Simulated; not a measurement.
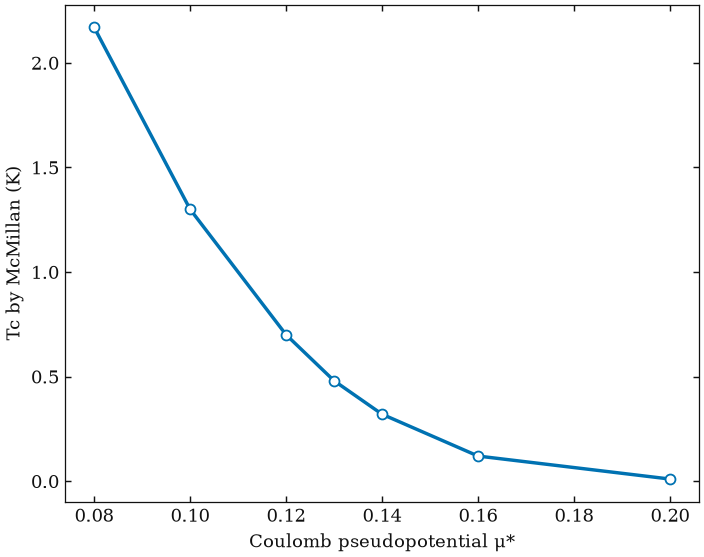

The figure shows the Tc by McMillan against Coulomb pseudopotential μ*.

Calculation: plane-wave density functional theory, PAW datasets, Methfessel-Paxton smearing 0.2 eV: electron-phonon coupling from a displaced supercell and closed forms of the transition temperature against the Coulomb pseudopotential; spin fluctuations left out. Level: PBEsol, no spin polarisation.

### For which of these solids was it computed?
A. HfN, Fm-3m (No. 225), 11.4 Å³/atom
B. YB₂, P6/mmm (No. 191), 11.8 Å³/atom
C. LaC₂, Immm (No. 71), 17.0 Å³/atom

B, YB₂: Tc by McMillan from 0.01 K to 2.17 K. The others give: LaC₂, Tc by McMillan from 0.00 K to 0.98 K; HfN, Tc by McMillan from 3.19 K to 11.89 K.

For HfN, limits of the calculation: no spin-orbit coupling, which matters for these elements; not converged in the fine mesh; small supercell, couplings not converged in it.

For LaC₂, limits of the calculation: no spin-orbit coupling, which matters for these elements; not converged in the fine mesh; small supercell, couplings not converged in it.

For YB₂, limits of the calculation: not converged in the fine mesh; small supercell, couplings not converged in it.

Cost: 3 timed runs behind this (PBEsol phonon) took 42 s to 8.8 min of wall time each, on 8 threads of Arm Neoverse V1 or Intel Xeon 6975P-C (Granite Rapids). Launch command: `dft run input.yaml --threads 8 --pin off --max-ram 15360MiB --backend cpu --events-out ev --progress --plain --runs-dir out`. The hosts were shared, and the program was a development build.
